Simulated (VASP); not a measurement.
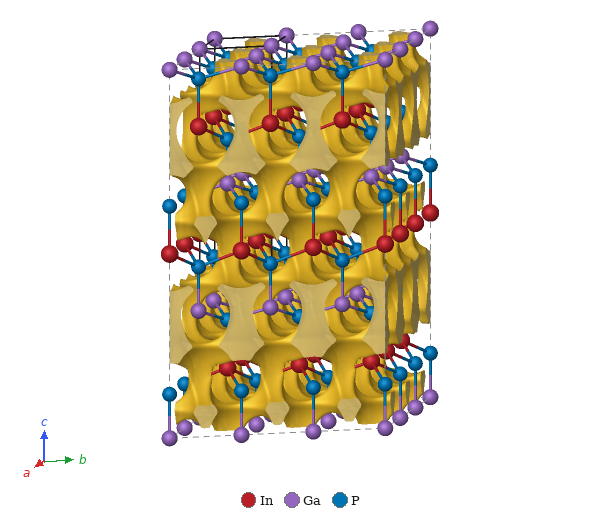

The yellow surface encloses the points that the centre of a probe sphere of radius 0.60 Å can occupy in InGaP2 (R3m, No. 160), computed on a grid of about 0.11 Å (3×3×1 cells shown, view slightly off an axis; pale faces close the region where the box cuts it).

The atoms' radii are covalent radii (Cordero): In 1.42 Å, Ga 1.22 Å, P 1.07 Å.

The cell is taken from a cell listed in the Materials Project, as set up for an electronic-structure calculation.

```cif
data_structure
_symmetry_space_group_name_H-M 'P 1'
_symmetry_Int_Tables_number 1
_cell_length_a 4.0547
_cell_length_b 4.0547
_cell_length_c 19.9030
_cell_angle_alpha 90.000
_cell_angle_beta 90.000
_cell_angle_gamma 120.000
_cell_volume 283.38
loop_
_atom_site_label
_atom_site_type_symbol
_atom_site_fract_x
_atom_site_fract_y
_atom_site_fract_z
_atom_site_occupancy
In1 In 0.33333 0.66667 0.16691 1
Ga1 Ga 0.00000 0.00000 0.00022 1
P1 P 0.33333 0.66667 0.29662 1
P2 P 0.00000 0.00000 0.11958 1
In2 In 0.00000 0.00000 0.50025 1
Ga2 Ga 0.66667 0.33333 0.33355 1
P3 P 0.00000 0.00000 0.62996 1
P4 P 0.66667 0.33333 0.45291 1
In3 In 0.66667 0.33333 0.83358 1
Ga3 Ga 0.33333 0.66667 0.66689 1
P5 P 0.66667 0.33333 0.96329 1
P6 P 0.33333 0.66667 0.78624 1
```

**Do these regions connect?**

Where they connect, they form a three-dimensional network.

**What share of the cell can the probe's centre reach?**

About 21 % of the volume (61 Å³ of 283.4 Å³).

**Give the largest included and the largest free sphere.**

The largest sphere that fits anywhere has a diameter of 2.89 Å; the largest that can travel through the crystal, about 2.1 Å.

**How does the connectivity change as the probe shrinks?**

Below a radius of about 1.06 Å the space forms a two-dimensional network in layers parallel to (001). Below a radius of about 0.92 Å the space forms a three-dimensional network. These are grid estimates, good to about 0.05 Å.

The PBE single point behind this (4 atoms in its input) needed 4.9 min (wall time) on one MPI rank of AMD EPYC 9R45 (Zen 5). The command was `mpirun -np 1 vasp_std > vasp.out`. The host was shared with other jobs.
